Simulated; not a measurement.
# Ti: geometry relaxation

- system: Ti (Im-3m, 1 atom in the cell)
- method: DFT r2SCAN, scalar-relativistic, plane waves, PAW, no spin polarisation

The structure derives from an entry of the Crystallography Open Database.

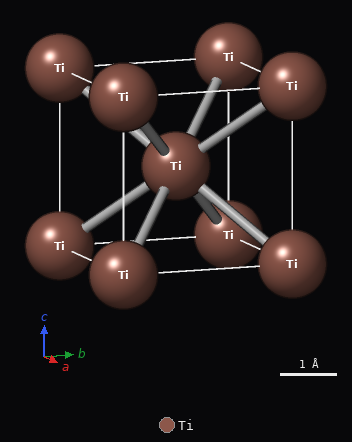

Fig. 1: The structure as given in the input (ball-and-stick view of the cell 2 times as large as that of the calculation, set on its symmetry axes, seen slightly off an axis). An atom can appear more than once, as a periodic image. Near neighbours in the periodic cell (some may lie outside the picture): Ti has 8 Ti at 2.84 Å.

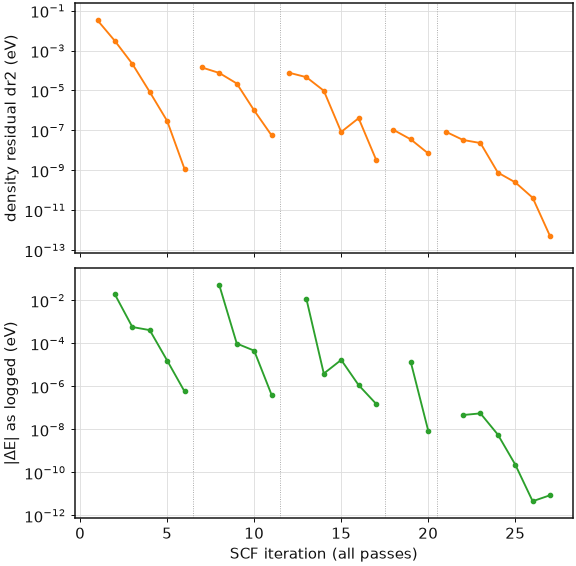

Fig. 2: Convergence of the self-consistent field: density residual dr2 and size of the energy change against the SCF iteration. The dotted lines part the SCF passes of the relaxation: geometry steps, rejected trials and re-solves on a re-selected basis. The 5 passes take 3 to 7 iterations each, 27 in all.

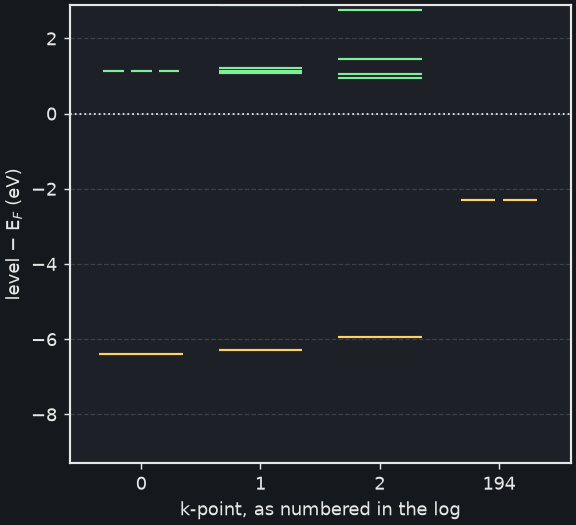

Fig. 3: Kohn–Sham levels near the Fermi level (dotted) at the few k-points that the log prints; levels within 0.02 eV of each other stand side by side. The system is metallic on the full mesh.

These pictures come from the run below.

### Input file
```yaml
crystal:
  lattice:
    - [-1.641, 1.641, 1.641]
    - [1.641, -1.641, 1.641]
    - [1.641, 1.641, -1.641]
  atoms:
    - { symbol: Ti, position: [0.0, 0.0, 0.0] }
basis:
  ecutwfc: 500
kpoints:
  mp_grid: { grid: [18, 18, 18] }
hamiltonian:
  xc: r2scan
scf:
  occupations: { method: gaussian, width: 0.1 }
output:
  forces: true
  stress: true
  eigenvalues: true
relax:
  adjacent_minimum: "off"
  f_tol: 0.005
  max_steps: 80
  cell: { stress_tol: 0.05 }
```

Command:
```bash
dft run input.yaml --threads 1 --pin off --max-ram 2560MiB --backend cpu --events-out ev --progress --plain --runs-dir out
```

### Log
```
Engine: dft, aarch64-unknown-linux-gnu
Pseudopotentials: kind: paw
Pseudopotential: Ti, paw, valence charge 12, recommended cutoff 500 eV (meta_gga), Ti.paw
Functional definition: r2SCAN
  parameter k0 = 0.174
  parameter k1 = 0.065
  parameter a1 = 4.9479
  exchange = r2scan_x(k0 = k0, k1 = k1, a1 = a1)
  correlation = r2scan_c
Crystal: 1 atoms, lattice volume = 17.676 Å³
Basis set: ecut = 500 eV, 429 PW (Γ), exchange–correlation on 96×96×96 points (64 copies of the dense FFT grid, shifted against one another)
Bands: 10, of which v1, the nominal top of the filled ones, is band 6 counted from 1 (5 counted from 0)
Symmetry: 48 space group operations
Space group: Im-3m (ITA 229), of the structure as read, at distance tolerance 2.6e-5 Å
k-points: 195 of 5832
Non-local potential: Ti, projectors of the file, l = 0: 3, l = 1: 2, l = 2: 3, l = 3: 1
PAW form: soft (Blöchl's): semilocal exchange-correlation on the pseudo side does not see the compensation charge
PAW frozen core: Ti, regenerated for the run's functional (the file was generated under x = pbe(κ = 0.804, μ = 0.2195149727645171), c = pbe(β = 0.06672455060314922))
PAW one-centre angular grid: Ti, 590 points (default); XC on 160 Gauss nodes
Initial density: superposition of atomic densities (neutral atoms: chi_scale 0, normalization atom), corrected by the library's trained network
Initial wavefunctions: pseudopotential atomic-orbital guess
Functional: x = r2scan, c = r2scan; τ floored in thin density (d = 2e-4 eV/Å³)
SCF iter   1: F=—  HF=-2504.216370 eV  |F-HF|=—  |Δ(HF+E_count)|=         —  Δρ=1.46e-2  dr2=3.28e-2  dr2_τ=6.24e-3  ethr=1.77e-3  ⟨swp⟩=4.6  Hψ=10729  notcnv=0
preconditioner: auto → none  [metal: Δε(μ)=0.011 eV  Ē_g=4.428 eV  σ=0.100 eV  W_gap=0.06  n_scr=0 (ndim 8)  ℏωp=17.7 eV  f_vac=0.000  D(μ)=2.09/eV (n_scr^D=18)]
SCF iter   2: F=—  HF=-2504.235004 eV  |F-HF|=—  |Δ(HF+E_count)|=   1.86e-2  Δρ=4.91e-3  dr2=3.02e-3  dr2_τ=7.59e-4  ethr=2.73e-4  ⟨swp⟩=2.7  Hψ=5173  notcnv=0  defer=23
SCF iter   3: F=—  HF=-2504.234433 eV  |F-HF|=—  |Δ(HF+E_count)|=   5.71e-4  Δρ=1.91e-3  dr2=2.15e-4  dr2_τ=6.19e-5  ethr=2.52e-5  ⟨swp⟩=2.9  Hψ=3757  notcnv=0  defer=23
SCF iter   4: F=—  HF=-2504.234842 eV  |F-HF|=—  |Δ(HF+E_count)|=   4.09e-4  Δρ=2.99e-4  dr2=8.44e-6  dr2_τ=7.40e-7  ethr=1.79e-6  ⟨swp⟩=2.0  Hψ=2932  notcnv=0  defer=23
SCF iter   5: F=—  HF=-2504.234858 eV  |F-HF|=—  |Δ(HF+E_count)|=   1.58e-5  Δρ=5.77e-5  dr2=2.96e-7  dr2_τ=1.02e-8  ethr=7.03e-8  ⟨swp⟩=2.7  Hψ=2974  notcnv=0  defer=23
SCF iter   6: F=-2504.234859 eV  HF=-2504.234859 eV  |F-HF|=1.20e-9  |Δ(HF+E_count)|=   5.75e-7  Δρ=3.95e-6  dr2=1.15e-9  dr2_τ=1.55e-10  ethr=8.33e-10  ⟨swp⟩=5.4  Hψ=8690  notcnv=0
SCF 1 converged in 6 iterations: F = -2504.234859 eV  dr2 = 1.15e-9
  greatest PAW one-centre occupation: 1.000 electrons in one spin orbital (limit 2), on the Ti atom at site 0 (counted from 0), in its partial waves of l = 1
relax step   1: F+E_penalty+E_count = -2504.23485866 eV  Δ(F+E_penalty+E_count) = +0.000e0 eV  max|allowed force component| = 0.000e0 eV/Å  Δτ_max = 0.0000 Å  P = -2.962 GPa  Ω = 17.676 Å³  (6 SCF iters, dr2 threshold 1.00e-7 eV, accepted)
Crystal: 1 atoms, lattice volume = 16.731 Å³
Initial density: handed on by an earlier stage of this run
Initial wavefunctions: those handed on with the density
iter 1 solved again at ethr=1.07e-6 eV; its pass at ethr=3.10e-3 eV (dr2=1.29e-4 eV) is discarded
SCF iter   1: F=—  HF=-2504.186113 eV  |F-HF|=—  |Δ(HF+E_count)|=         —  Δρ=1.29e-3  dr2=1.42e-4  dr2_τ=2.25e-2  ethr=1.07e-6  ⟨swp⟩=1.8  Hψ=13330  notcnv=0
preconditioner: auto → none  [metal: Δε(μ)=0.020 eV  Ē_g=4.581 eV  σ=0.100 eV  W_gap=0.11  n_scr=0 (ndim 8)  ℏωp=18.2 eV  f_vac=0.000  D(μ)=1.88/eV (n_scr^D=18)]
SCF iter   2: F=—  HF=-2504.235295 eV  |F-HF|=—  |Δ(HF+E_count)|=   4.92e-2  Δρ=9.41e-4  dr2=7.49e-5  dr2_τ=8.92e-6  ethr=1.07e-6  ⟨swp⟩=3.3  Hψ=4414  notcnv=0
SCF iter   3: F=—  HF=-2504.235392 eV  |F-HF|=—  |Δ(HF+E_count)|=   9.74e-5  Δρ=5.03e-4  dr2=2.23e-5  dr2_τ=1.51e-6  ethr=6.24e-7  ⟨swp⟩=2.1  Hψ=2828  notcnv=0
SCF iter   4: F=—  HF=-2504.235437 eV  |F-HF|=—  |Δ(HF+E_count)|=   4.54e-5  Δρ=7.84e-5  dr2=9.95e-7  dr2_τ=8.21e-8  ethr=1.86e-7  ⟨swp⟩=2.0  Hψ=2937  notcnv=0
SCF iter   5: F=-2504.235438 eV  HF=-2504.235438 eV  |F-HF|=2.33e-8  |Δ(HF+E_count)|=   4.03e-7  Δρ=2.83e-5  dr2=5.60e-8  dr2_τ=4.12e-9  ethr=8.33e-10  ⟨swp⟩=2.2  Hψ=7092  notcnv=0
SCF 2 converged in 5 iterations: F = -2504.235438 eV  dr2 = 5.60e-8
relax step   2: F+E_penalty+E_count = -2504.23543785 eV  Δ(F+E_penalty+E_count) = -5.792e-4 eV  max|allowed force component| = 0.000e0 eV/Å  Δτ_max = 0.0000 Å  P = +3.200 GPa  Ω = 16.731 Å³  energy of the carried Pulay correction = +5.383e-4 eV  (5 SCF iters, dr2 threshold 1.00e-7 eV, accepted)
Crystal: 1 atoms, lattice volume = 17.209 Å³
iter 1 solved again at ethr=5.10e-7 eV; its pass at ethr=3.10e-3 eV (dr2=6.12e-5 eV) is discarded
SCF iter   1: F=—  HF=-2504.228079 eV  |F-HF|=—  |Δ(HF+E_count)|=         —  Δρ=7.96e-4  dr2=7.76e-5  dr2_τ=6.18e-3  ethr=5.10e-7  ⟨swp⟩=1.9  Hψ=13758  notcnv=0
preconditioner: auto → none  [metal: Δε(μ)=0.007 eV  Ē_g=4.414 eV  σ=0.100 eV  W_gap=0.04  n_scr=0 (ndim 8)  ℏωp=17.9 eV  f_vac=0.000  D(μ)=1.99/eV (n_scr^D=18)]
SCF iter   2: F=—  HF=-2504.239655 eV  |F-HF|=—  |Δ(HF+E_count)|=   1.16e-2  Δρ=6.85e-4  dr2=4.63e-5  dr2_τ=3.42e-6  ethr=5.10e-7  ⟨swp⟩=2.9  Hψ=3356  notcnv=0
SCF iter   3: F=—  HF=-2504.239659 eV  |F-HF|=—  |Δ(HF+E_count)|=   3.91e-6  Δρ=3.32e-4  dr2=9.71e-6  dr2_τ=4.32e-7  ethr=3.86e-7  ⟨swp⟩=2.4  Hψ=2777  notcnv=0
SCF iter   4: F=—  HF=-2504.239676 eV  |F-HF|=—  |Δ(HF+E_count)|=   1.69e-5  Δρ=4.38e-5  dr2=8.33e-8  dr2_τ=5.10e-8  ethr=8.33e-10  ⟨swp⟩=3.7  Hψ=9800  notcnv=0
SCF iter   5: F=—  HF=-2504.239677 eV  |F-HF|=—  |Δ(HF+E_count)|=   1.14e-6  Δρ=7.10e-5  dr2=4.07e-7  dr2_τ=1.89e-8  ethr=6.94e-10  ⟨swp⟩=5.1  Hψ=8605  notcnv=0
SCF iter   6: F=-2504.239677 eV  HF=-2504.239677 eV  |F-HF|=2.59e-11  |Δ(HF+E_count)|=   1.55e-7  Δρ=5.82e-6  dr2=3.44e-9  dr2_τ=1.27e-10  ethr=6.94e-10  ⟨swp⟩=2.1  Hψ=7078  notcnv=0
SCF 3 converged in 6 iterations: F = -2504.239677 eV  dr2 = 3.44e-9
relax step   3: F+E_penalty+E_count = -2504.23967731 eV  Δ(F+E_penalty+E_count) = -4.239e-3 eV  max|allowed force component| = 0.000e0 eV/Å  Δτ_max = 0.0000 Å  P = -0.105 GPa  Ω = 17.209 Å³  energy of the carried Pulay correction = +2.600e-4 eV  (6 SCF iters, dr2 threshold 1.00e-7 eV, accepted)
Crystal: 1 atoms, lattice volume = 17.192 Å³
iter 1 solved again at ethr=5.57e-10 eV; its pass at ethr=3.10e-3 eV (dr2=6.68e-8 eV) is discarded
SCF iter   1: F=—  HF=-2504.239679 eV  |F-HF|=—  |Δ(HF+E_count)|=         —  Δρ=3.09e-5  dr2=1.06e-7  dr2_τ=6.68e-6  ethr=5.57e-10  ⟨swp⟩=2.0  Hψ=12759  notcnv=0
preconditioner: auto → none  [metal: Δε(μ)=0.015 eV  Ē_g=4.435 eV  σ=0.100 eV  W_gap=0.09  n_scr=0 (ndim 8)  ℏωp=17.9 eV  f_vac=0.000  D(μ)=1.97/eV (n_scr^D=18)]
SCF iter   2: F=—  HF=-2504.239692 eV  |F-HF|=—  |Δ(HF+E_count)|=   1.32e-5  Δρ=1.93e-5  dr2=3.51e-8  dr2_τ=3.61e-9  ethr=5.57e-10  ⟨swp⟩=2.9  Hψ=3372  notcnv=0
SCF iter   3: F=-2504.239692 eV  HF=-2504.239692 eV  |F-HF|=1.49e-8  |Δ(HF+E_count)|=   8.63e-9  Δρ=8.92e-6  dr2=6.95e-9  dr2_τ=2.74e-10  ethr=2.28e-10  ⟨swp⟩=4.8  Hψ=8405  notcnv=0
SCF 4 converged in 3 iterations: F = -2504.239692 eV  dr2 = 6.95e-9
relax step   4: F+E_penalty+E_count = -2504.23969174 eV  Δ(F+E_penalty+E_count) = -1.443e-5 eV  max|allowed force component| = 0.000e0 eV/Å  Δτ_max = 0.0000 Å  P = +0.002 GPa  Ω = 17.192 Å³  energy of the carried Pulay correction = +2.692e-4 eV  (3 SCF iters, dr2 threshold 2.74e-8 eV, accepted)
Initial wavefunctions: pseudopotential atomic-orbital guess (no wavefunctions were taken with the density)
iter 1 solved again at ethr=1.73e-8 eV; its pass at ethr=3.10e-3 eV (dr2=2.07e-6 eV) is discarded
SCF iter   1: F=—  HF=-2504.239442 eV  |F-HF|=—  |Δ(HF+E_count)|=         —  Δρ=6.77e-5  dr2=8.60e-8  dr2_τ=1.02e-6  ethr=1.73e-8  ⟨swp⟩=2.7  Hψ=15252  notcnv=0
preconditioner: auto → none  [metal: Δε(μ)=0.015 eV  Ē_g=4.435 eV  σ=0.100 eV  W_gap=0.08  n_scr=0 (ndim 8)  ℏωp=17.9 eV  f_vac=0.000  D(μ)=1.97/eV (n_scr^D=18)]
SCF iter   2: F=—  HF=-2504.239442 eV  |F-HF|=—  |Δ(HF+E_count)|=   4.63e-8  Δρ=3.40e-5  dr2=3.30e-8  dr2_τ=3.75e-8  ethr=7.17e-10  ⟨swp⟩=2.0  Hψ=2818  notcnv=0
SCF iter   3: F=—  HF=-2504.239442 eV  |F-HF|=—  |Δ(HF+E_count)|=   5.52e-8  Δρ=1.25e-5  dr2=2.31e-8  dr2_τ=1.29e-9  ethr=2.75e-10  ⟨swp⟩=2.5  Hψ=2944  notcnv=0
SCF iter   4: F=—  HF=-2504.239442 eV  |F-HF|=—  |Δ(HF+E_count)|=   5.69e-9  Δρ=2.29e-6  dr2=7.63e-10  dr2_τ=5.39e-11  ethr=1.92e-10  ⟨swp⟩=2.8  Hψ=3158  notcnv=0
SCF iter   5: F=—  HF=-2504.239442 eV  |F-HF|=—  |Δ(HF+E_count)|=  2.30e-10  Δρ=1.13e-6  dr2=2.47e-10  dr2_τ=1.68e-11  ethr=6.36e-12  ⟨swp⟩=2.0  Hψ=3128  notcnv=0
SCF iter   6: F=—  HF=-2504.239442 eV  |F-HF|=—  |Δ(HF+E_count)|=  4.55e-12  Δρ=4.59e-7  dr2=4.18e-11  dr2_τ=5.04e-13  ethr=2.06e-12  ⟨swp⟩=2.5  Hψ=2691  notcnv=0
SCF iter   7: F=-2504.239442 eV  HF=-2504.239442 eV  |F-HF|=1.82e-12  |Δ(HF+E_count)|=  8.64e-12  Δρ=5.04e-8  dr2=4.95e-13  dr2_τ=9.02e-15  ethr=1.00e-12  ⟨swp⟩=4.7  Hψ=6597  notcnv=0
SCF 5 converged in 7 iterations: F = -2504.239442 eV  dr2 = 4.95e-13
relax step   5: F+E_penalty+E_count = -2504.23944227 eV  Δ(F+E_penalty+E_count) = +2.495e-4 eV  max|allowed force component| = 0.000e0 eV/Å  Δτ_max = 0.0000 Å  P = -0.014 GPa  Ω = 17.192 Å³  stress off target by 1.40e-2 GPa  SCF on the basis re-selected at this cell (its energy is not comparable with the rows above)  (7 SCF iters)
basis re-selected at this cell: Δ(F+E_penalty+E_count) = +2.495e-4 eV, ΔP = -0.016 GPa vs the last step (what re-selecting the basis moved, of the pressure what is left beyond the Pulay correction that the steps carried, after the strain that the cell walked since its last selection, with what the two solves' SCF thresholds leave and, on support functions, any second-order correction that the steps lacked; it is no measure of the basis error at this ecutwfc). This SCF's stress stands 1.40e-2 GPa from its target on what of the cell is left free (relax.cell.stress_tol is 5.00e-2 GPa) and its largest allowed force component is 0.00e0 eV/Å (relax.f_tol is 5.00e-3 eV/Å): within both
SCF converged after 7 iterations
Free energy (F): -2504.239442 eV
Harris-Foulkes:  -2504.239442 eV  (|F-HF|=1.82e-12)
Internal energy: -2504.229584 eV  (E = F + TS)
E sigma→0 (E₀):  -2504.234513 eV
Entropy (-TS):   -0.009858 eV (-9.858 meV/atom)
Fermi energy:    13.295063 eV
--- Per-component energies (eV) ---
  E_band       = -168.111394
  E_kinetic    = 272.801038
  E_local      = -804.152318  (includes V_loc(G=0)·N_el)
  E_nonlocal   = 7.594701
  E_hartree    = 329.798719
  E_xc         = -92.823440
  E_vxc        = -132.713864  (∫ρ·V_xc dr)
  E_paw        = -1056.891008  (= ΣΔE_a)
  E_vpaw       = -180.389852  (= ΣTr[D̂ρ^β])
  E_aug_tail   = 0.000090  (compensation charges beyond the density's cutoff)
  E_vtau       = 9.151348  (kinetic-family band-sum trace: ∫τ·v_τ [+ j·A + Jᵃ·Aᵃ] dr)
  E_ewald      = -1160.303910
  E_core_change = -0.253457  (= ΣΔE_core)
  E_smearing   = -0.009858  (= −TS)
  E_closure    = 0.000000  (closes the sum)
  Σ components = -2504.239442   (vs F -2504.239442, Δ=0.00e0)
--- Forces (eV/Å), atoms counted from 1 ---
  atom   1  Ti    -0.00000000    -0.00000000     0.00000000
  max |Σ_I F_I| component: 9.66e-32 eV/Å
--- Stress (GPa, compression-positive) ---
       -0.014007      -0.000000      -0.000000
        0.000000      -0.014007      -0.000000
       -0.000000       0.000000      -0.014007
  P = ⅓ Tr σ = -0.0140 GPa (-0.140 kbar)
--- Band table (eV; the first three rows and the last of 195) ---
  k-point 0: bands = ["-45.6159", "-20.3971", "-20.3971", "-20.3971", "6.9050", "14.4405", "14.4405", "14.4405", "16.2430", "16.2430"]
  k-point 1: bands = ["-45.6116", "-20.4198", "-20.4039", "-20.3973", "7.0168", "14.3880", "14.4248", "14.5203", "16.1807", "16.2458"]
  k-point 2: bands = ["-45.5994", "-20.4845", "-20.4234", "-20.3978", "7.3447", "14.2399", "14.3565", "14.7550", "16.0394", "16.2565"]
  k-point 194: bands = ["-45.3758", "-20.8824", "-20.8824", "-20.8824", "10.9932", "10.9932", "17.4586", "17.4586", "17.4586", "22.1548"]
--- Relaxed structure (4 steps of the walk, 4 accepted, 1 SCFs on fresh bases) ---
  F+E_penalty+E_count = -2504.23944227 eV   max|allowed force component| = 0.000e0 eV/Å   (the final SCF, on the basis selected at the relaxed cell)
  cell:  # Å, volume = 17.1924 Å³
    - [-1.6258948694403812, 1.6258948694403812, 1.6258948694403812]
    - [1.6258948694403812, -1.6258948694403812, 1.6258948694403812]
    - [1.6258948694403812, 1.6258948694403812, -1.6258948694403812]
  atoms:
    - { symbol: Ti, position: [0.0, 0.0, 0.0] }
```

### Trajectory as extended XYZ (Å, eV, eV/Å), 5 frames, from step=1 to step=5
```
1
Lattice="-1.6410 1.6410 1.6410 1.6410 -1.6410 1.6410 1.6410 1.6410 -1.6410" Properties=species:S:1:pos:R:3:forces:R:3 step=1 energy=-2504.23486 pressure_GPa=-2.96
Ti    0.0000    0.0000    0.0000    0.0000   0.0000   0.0000
1
Lattice="-1.6112 1.6112 1.6112 1.6112 -1.6112 1.6112 1.6112 1.6112 -1.6112" Properties=species:S:1:pos:R:3:forces:R:3 step=2 energy=-2504.23544 pressure_GPa=3.20
Ti    0.0000    0.0000    0.0000    0.0000   0.0000   0.0000
1
Lattice="-1.6264 1.6264 1.6264 1.6264 -1.6264 1.6264 1.6264 1.6264 -1.6264" Properties=species:S:1:pos:R:3:forces:R:3 step=3 energy=-2504.23968 pressure_GPa=-0.10
Ti    0.0000    0.0000    0.0000    0.0000   0.0000   0.0000
1
Lattice="-1.6259 1.6259 1.6259 1.6259 -1.6259 1.6259 1.6259 1.6259 -1.6259" Properties=species:S:1:pos:R:3:forces:R:3 step=4 energy=-2504.23969 pressure_GPa=0.00
Ti    0.0000    0.0000    0.0000    0.0000   0.0000   0.0000
1
Lattice="-1.6259 1.6259 1.6259 1.6259 -1.6259 1.6259 1.6259 1.6259 -1.6259" Properties=species:S:1:pos:R:3:forces:R:3 step=5 energy=-2504.23944 pressure_GPa=-0.01
Ti    0.0000    0.0000    0.0000    0.0000   0.0000   0.0000
```

### Summary

```tsv
quantity	value
outcome	converged
space group (tolerance 0.01 Å)	Im-3m (229)
electrons treated	12
free energy	−2504.2394 eV
Fermi energy	13.295 eV
gap on the k-point mesh	none (metallic)
pressure	−0.01 GPa
final volume	17.19 Å³
largest force (length of the vector) at the end	under 0.001 eV/Å
final cell	a = 2.816 Å, b = 2.816 Å, c = 2.816 Å, α = 109.47°, β = 109.47°, γ = 109.47°
hardware	1 thread of Arm Neoverse V1, 24 GiB of memory available, shared host
wall time	26 s
peak memory	0.4 GiB
```
